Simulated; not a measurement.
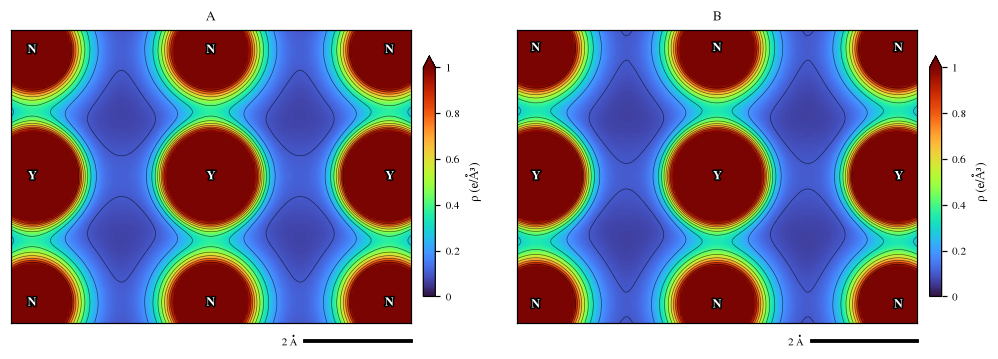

YN. The valence charge density (pseudo) of two cells that differ in size, on the (101̄) plane of each (indices in the axes of the calculation cell), at one length scale and on one colour scale: B has 14.5 Å³ an atom and A 13.9.

The calculation used an electronic-structure code, DFT PBE, scalar-relativistic, plane waves, PAW.

The density is the valence pseudo-density of a PAW calculation; it isn't the true density close to the nuclei.

The larger cell:

```yaml
crystal:
  lattice:
    - [0.00000, 2.43850, 2.43850]
    - [2.43850, 0.00000, 2.43850]
    - [2.43850, 2.43850, 0.00000]
  atoms:
    - { symbol: Y, position: [0.00000, 0.00000, 0.00000] }
    - { symbol: N, position: [0.50000, 0.50000, 0.50000] }
```

The smaller cell: a = 3.398 Å, b = 3.398 Å, c = 3.398 Å, α = 60.00°, β = 60.00°, γ = 60.00°.

> What does the compression do to the bonding and the properties?

From the larger cell to the smaller, the shortest Y–N contact goes from 2.44 to 2.40 Å, and the density at its midpoint from 0.35 to 0.37 e/Å³; the pressure goes from 2.9 to 11 GPa.

Timing: of two timed runs behind this (PBE single point; inputs of 2 atoms), the shorter took 2.7 s of wall time and the longer 2.8 s, on one thread of Intel Xeon Platinum 8375C (Ice Lake). The hosts were shared with other jobs. The program was a development build.
